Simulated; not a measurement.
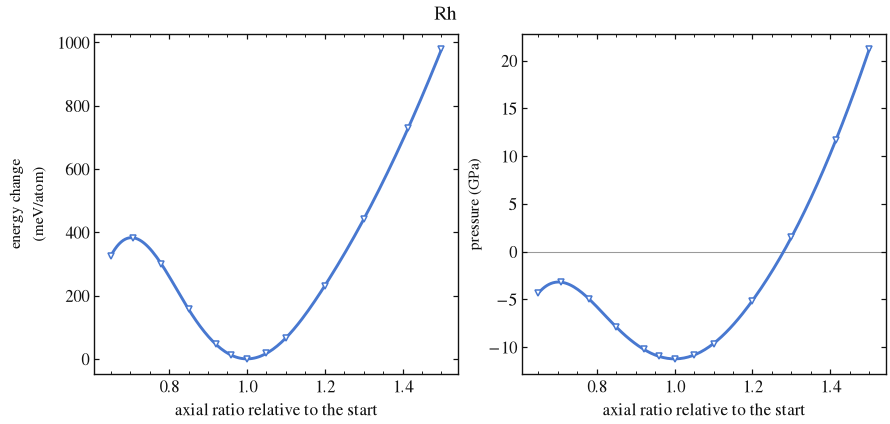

The figure shows the energy change and pressure against relative axial ratio for Rh, space group Fm-3m (No. 225).

Cell as given: a = 2.689 Å, b = 2.689 Å, c = 2.689 Å, α = 60.00°, β = 60.00°, γ = 60.00°; 1 atom.

Calculation: deformation of a crystal at fixed volume, lengths along the axis scaled against those across it, fractional coordinates fixed, by plane-wave density functional theory with PAW datasets, free energies less that of the undisturbed cell, pressure positive in compression; scalar-relativistic. Level: LDA, no spin polarisation.

wave cutoff 420 eV; k mesh 24×24×24; occupations Gaussian; smearing width 0.15 eV; k shift (0, 0, 0) (mesh steps); start as given; path tetragonal; axis direction (0, 0, 1) (Cartesian unit vector).

The numbers behind the figure:

```json
{"axial ratio relative to the start": "0.650", "energy change (meV/atom)": "325", "pressure (GPa)": "-4.3"}
{"axial ratio relative to the start": "0.707", "energy change (meV/atom)": "383", "pressure (GPa)": "-3.2"}
{"axial ratio relative to the start": "0.780", "energy change (meV/atom)": "300", "pressure (GPa)": "-5.0"}
{"axial ratio relative to the start": "0.850", "energy change (meV/atom)": "157", "pressure (GPa)": "-7.9"}
{"axial ratio relative to the start": "0.920", "energy change (meV/atom)": "46", "pressure (GPa)": "-10.2"}
{"axial ratio relative to the start": "0.960", "energy change (meV/atom)": "12", "pressure (GPa)": "-11.0"}
{"axial ratio relative to the start": "1.000", "energy change (meV/atom)": "0", "pressure (GPa)": "-11.2"}
{"axial ratio relative to the start": "1.050", "energy change (meV/atom)": "17", "pressure (GPa)": "-10.8"}
{"axial ratio relative to the start": "1.100", "energy change (meV/atom)": "66", "pressure (GPa)": "-9.6"}
{"axial ratio relative to the start": "1.200", "energy change (meV/atom)": "231", "pressure (GPa)": "-5.1"}
{"axial ratio relative to the start": "1.300", "energy change (meV/atom)": "441", "pressure (GPa)": "1.5"}
{"axial ratio relative to the start": "1.414", "energy change (meV/atom)": "728", "pressure (GPa)": "11.6"}
{"axial ratio relative to the start": "1.500", "energy change (meV/atom)": "978", "pressure (GPa)": "21.2"}
```

Keep in mind: reference crystal is not relaxed.

Time and hardware: 13 of the runs behind this (LDA single point) took 9.8 to 34 s of wall time each (median 26 s), on one thread of AMD EPYC (Zen 3). Launch command: `dft run input.yaml --threads 1 --pin off --max-ram 2560MiB --backend cpu --events-out ev --progress --plain --runs-dir out`. The hosts were shared, and the program was a development build.
